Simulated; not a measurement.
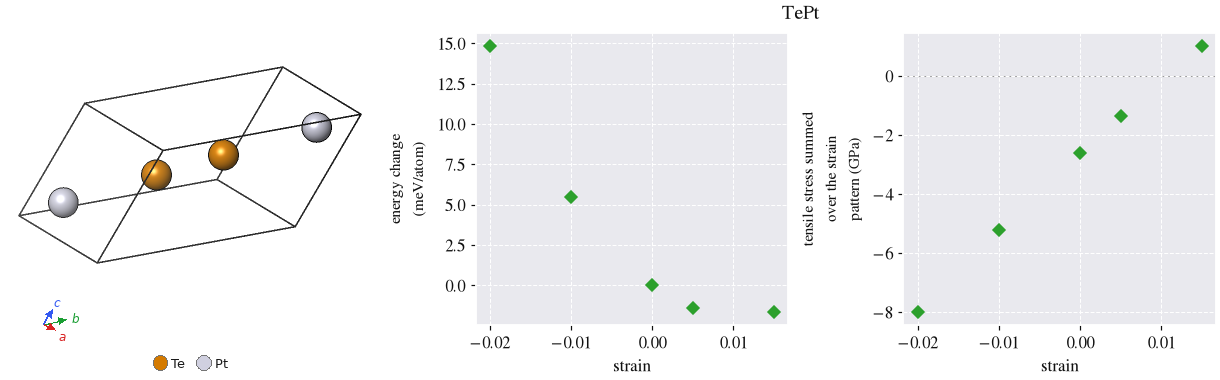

The plot gives the computed energy change and tensile stress summed over the strain pattern against strain for TePt, space group R-3m (No. 166). The cell is drawn beside the plot.

The given structure:
```yaml
crystal:
  lattice:
    - [1.98157, 1.14406, 6.66103]
    - [-1.98157, 1.14406, 6.66103]
    - [0.00000, -2.28812, 6.66103]
  atoms:
    - { symbol: Te, position: [0.59800, 0.59800, 0.59800] }
    - { symbol: Te, position: [0.40200, 0.40200, 0.40200] }
    - { symbol: Pt, position: [0.87033, 0.87033, 0.87033] }
    - { symbol: Pt, position: [0.12967, 0.12967, 0.12967] }
```

How it was computed, with an electronic-structure code: homogeneous strain of a crystal along one Voigt pattern with engineering shear, fractional coordinates fixed, by plane-wave density functional theory with PAW datasets, free energies less that of the undisturbed cell; scalar-relativistic. Level: r2SCAN, no spin polarisation.

```tsv
setting	value
wave cutoff	500 eV
k mesh	12×12×12
occupations	Gaussian
smearing width	0.15 eV
k shift	(0, 0, 0) (mesh steps)
start	as given
strain pattern	(1, 0, 0, 0, 0, 0) (xx yy zz yz xz xy with engineering shear)
```

Tabulate the plotted points.

```tsv
strain	energy change (meV/atom)	tensile stress summed over the strain pattern (GPa)
-0.020	14.82	-7.987
-0.010	5.51	-5.214
0.000	0.00	-2.606
0.005	-1.40	-1.362
0.015	-1.63	1.005
```

Note: reference crystal is not relaxed.

Time and hardware: 5 of the runs behind this (r2SCAN single point; inputs of 4 atoms) needed 74 s to 3 min of wall time each (median 2.9 min), on one thread of Intel Xeon Platinum 8259CL (Skylake/Cascade Lake). Launch command: `dft run input.yaml --threads 1 --pin off --max-ram 2560MiB --backend cpu --events-out ev --progress --plain --runs-dir out`. The hosts were shared, so the times are rough. The program was a development build.
